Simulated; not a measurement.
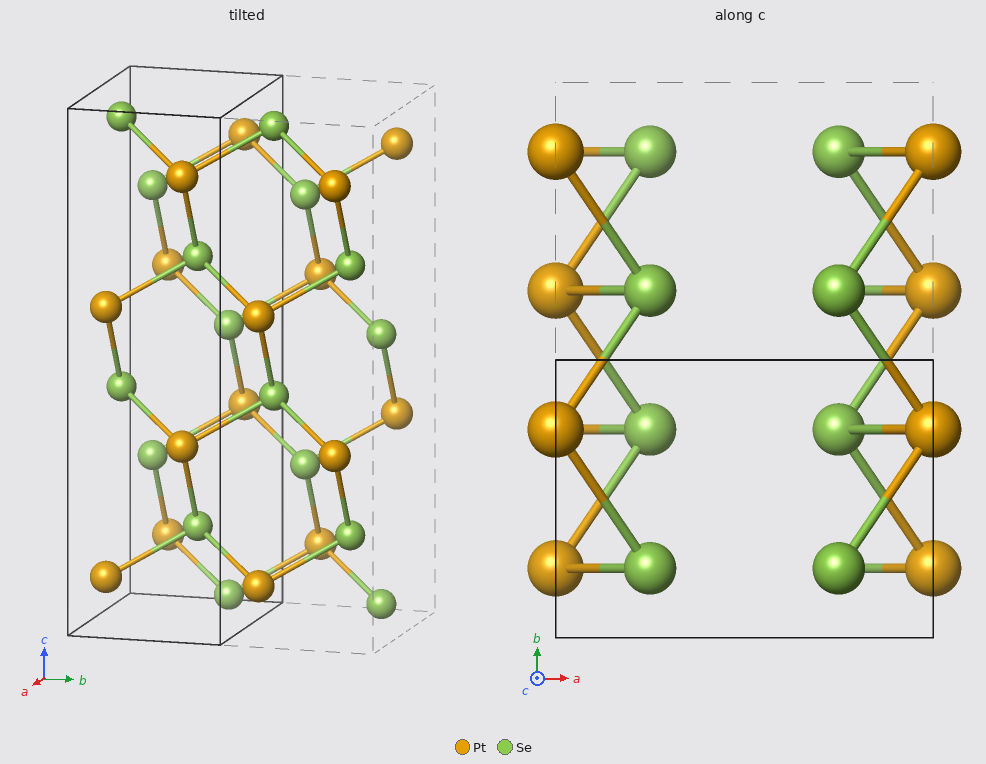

The crystal in a ball-and-stick representation, seen slightly off an axis and along the c axis. The drawing covers 1×2×1 cells, and the solid lines enclose one conventional unit cell.

PtSe2, space group P2_1/m (No. 11), a = 5.06 Å, b = 3.72 Å, c = 12.60 Å, α = 90.00°, β = 90.00°, γ = 90.00°.

Method used: DFT PBE, scalar-relativistic, plane waves, PAW. It ran with plane waves up to 420 eV, k-points about 0.14 Å⁻¹ apart, Gaussian smearing of 0.15 eV, no spin polarisation.

### Metal or not?

No gap: in this calculation bands cross the Fermi level.

### Give the pressure and its sign.

The computed pressure is 13.0 GPa (compressed: it would expand). The stress isn't hydrostatic: its largest component is 16.3 GPa in size.

The model was built from a structure as deposited in the Crystallography Open Database. The crystal was then opened or pressed together across a cut. It was run through an electronic-structure code as a DFT input.

At this level of theory the run's own cell isn't at rest (compressed, at 13 GPa and force components up to 2.9 eV/Å), so its distances can differ from those at equilibrium, the more so the softer the solid.

Cost: the PBE single point behind this (12 atoms in its input) took 75 s on 2 threads of virtual AMD Turin (Zen 5), with a peak memory of 2.4 GiB. Command: `dft run input.yaml --threads 2 --pin off --max-ram 5120MiB --backend cpu --events-out ev --progress --plain --runs-dir out`. The host was shared, so the time is rough. The program was a development build.
